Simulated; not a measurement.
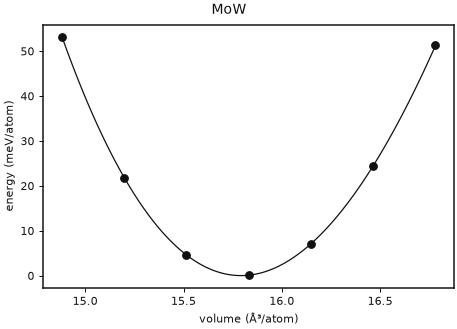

The plot gives the computed energy against volume for MoW, space group Cmmm (No. 65).

The given structure:
```
W Mo
1.0
     1.57928   -2.23430    0.00000
     1.57928    2.23430    0.00000
     0.00000    0.00000    4.48659
W Mo
1 1
Cartesian
  1.5793 0.0000 2.2433
  0.0000 0.0000 0.0000
```

Method: plane-wave DFT, no spin polarisation; energies at scaled volumes of the given cell, shape and fractions fixed, counted from the fit's minimum, third-order Birch-Murnaghan fit. Level: r2SCAN.

```json
{"setting": "k mesh", "value": "10×10×6"}
{"setting": "occupations", "value": "Fermi–Dirac"}
{"setting": "smearing width", "value": "0.05 eV"}
{"setting": "potentials", "value": "built-in PAW"}
{"setting": "wave cutoff", "value": "500 eV"}
{"setting": "density cutoff", "value": "2000 eV"}
```

This calculation gives: equilibrium volume 15.79 Å³/atom and bulk modulus 294 GPa.

Now Mo is replaced by Ta on all its sites, which gives TaW in the same structure. Predict the effect.

The equilibrium volume rises from 15.79 to 16.78 Å³/atom (+6.3 %) and the bulk modulus falls from 294 to 259 GPa (−12 %).

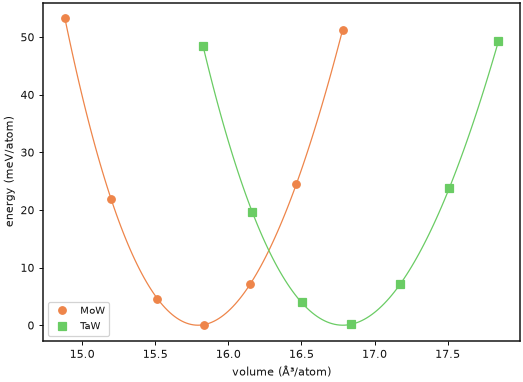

The two results together.

For both, limits of the calculation: the atomic fractions, and in a volume scan the shape, are frozen while scaling, which makes layered, chain and framework solids too stiff.

V0 and the bulk modulus come from third-order Birch–Murnaghan fits.

Timing: two timed runs behind this (r2SCAN equation of state; inputs of 2 atoms) needed 28 s of wall time each, on 2 threads of AMD EPYC 7R43 (Zen 3) or Intel Xeon Platinum 8375C (Ice Lake). The hosts were shared, so the times are rough. The program was a development build.
